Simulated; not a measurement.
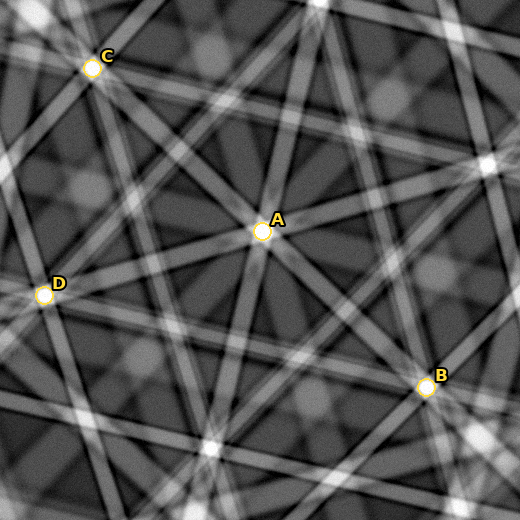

Simulated Kikuchi (electron backscatter) pattern at 15 kV: kinematic bands of width 2θ(Bragg) in gnomonic projection, seen from the camera side; the frame spans ±31° from its centre. Crystal: Rb, space group P6_3/mmc (No. 194), a = 4.969 Å, c = 16.202 Å (hexagonal axes). Structure: the end point of a relaxation with DFT PBEsol, scalar-relativistic, plane waves, PAW.

```
Rb
1.0
     4.96947    0.00000    0.00000
    -2.48474    4.30369    0.00000
     0.00000    0.00000   16.20191
Rb
4
Direct
  0.00000 0.00000 0.00000
  0.33333 0.66667 0.75000
  0.00000 0.00000 0.50000
  0.66667 0.33333 0.25000
```

Pole A is [001] and pole B is [1-11].

### Index the poles C and D.

C is [-111], 28.0° from A and 56.0° from B. D is [-2-11], 28.0° from A and 47.9° from B.

### Which band joins A and B, and how wide is it?

It comes from the planes common to both zones. The strongest order is 1 1 0 with d = 2.485 Å, so the band is 2θ = 2.3° wide (λ = 0.0994 Å).

The PBEsol cell relaxation behind this (4 atoms in its input) took 38 s on one thread (processor not recorded). The program was a development build.
